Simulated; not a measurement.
Consider ZrN (slab).

The calculation's input:

```
crystal:
  lattice:
    - [3.2188796041, 0.0, 0.0]
    - [-1.6094398021, 2.7876315089, 0.0]
    - [0.0, 0.0, 26.8269188604]
  atoms:
    - { symbol: "N", position: [0.3333333333, 0.6666666667, 0.2795699364] }
    - { symbol: Zr, position: [0.6666666667, 0.3333333333, 0.328554395] }
    - { symbol: "N", position: [0.0, 0.0, 0.3775388536] }
    - { symbol: Zr, position: [0.3333333333, 0.6666666667, 0.4265233121] }
    - { symbol: "N", position: [0.6666666667, 0.3333333333, 0.4755077707] }
    - { symbol: Zr, position: [0.0, 0.0, 0.5244922293] }
    - { symbol: "N", position: [0.3333333333, 0.6666666667, 0.5734766879] }
    - { symbol: Zr, position: [0.6666666667, 0.3333333333, 0.6224611464] }
    - { symbol: "N", position: [0.0, 0.0, 0.671445605] }
    - { symbol: Zr, position: [0.3333333333, 0.6666666667, 0.7204300636] }
basis:
  ecutwfc: 420
kpoints:
  mp_grid: { grid: [12, 12, 1] }
hamiltonian:
  xc: pbesol
scf:
  occupations: { method: gaussian, width: 0.1 }
output:
  forces: true
  eigenvalues: true
  write_density: true
  write_potential: true
  elf: true
  volumetric_format: npy
relax:
  adjacent_minimum: "off"
  f_tol: 0.02
  max_steps: 60
efield:
  axis: 3
  dipole_correction: true
  ramp_width: 0.04
```

Launched as:

```sh
dft run input.yaml --threads 1 --pin off --max-ram 2560MiB --backend cpu --events-out ev --progress --plain --runs-dir out
```

The fields are those of the relaxed geometry.

Computed without spin polarisation.

Theory: DFT PBEsol, scalar-relativistic, plane waves, PAW.

What will maps of the valence pseudo-density and electron localisation function show?

Answer. Zr–N (2.02 Å): the density is about 0.89 e/Å³ at the midpoint; the ELF peaks at about 0.80 in the valence shell of N, 0.6 Å from its nucleus, and drops to about 0.30 between the two atoms; no localised pair shows between them.
Zr–Zr (3.14 Å): ρ is about 0.19 e/Å³ halfway; the ELF is about 0.15 at the midpoint; no localised pair shows between them.
Zr–N (2.22 Å): ρ at the midpoint is about 0.56 e/Å³; the ELF peaks at about 0.80 in the valence shell of N, 0.6 Å from its nucleus, and drops to about 0.20 between the two atoms; no localised pair shows between them.
Zr–N (2.27 Å): ρ is about 0.48 e/Å³ halfway; the ELF peaks at about 0.80 in the valence shell of N, 0.7 Å from its nucleus, and drops to about 0.15 between the two atoms: no localised pair shows between them.

Does the calculation make it a metal, or give it a gap?

Answer. It has no gap at the Fermi level in this calculation.

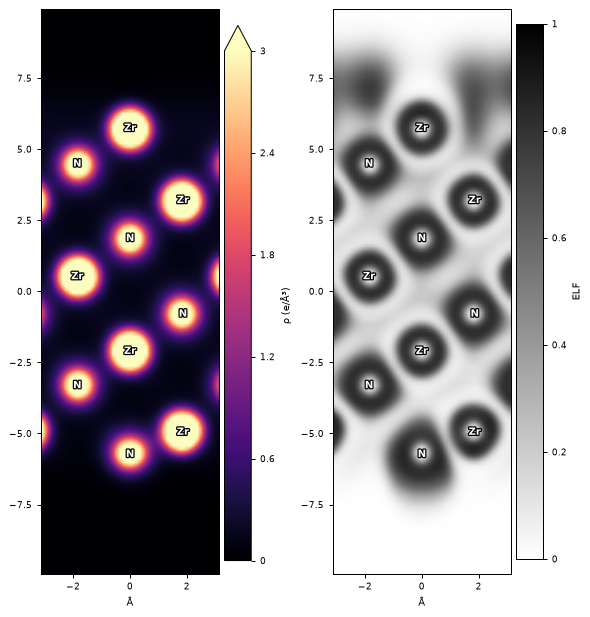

Computed valence pseudo-density and electron localisation function on the (110) plane of the calculation cell, a cut from vacuum to vacuum, in this order. 

The density is the valence pseudo-density of a PAW calculation; it isn't the true density close to the nuclei.

Timing: the PBEsol relaxation behind this (10 atoms in its input) needed 71 s of wall time on one thread of AMD EPYC 9R45 (Zen 5), with a peak memory of 0.6 GiB. The host was shared, and the program was a development build.
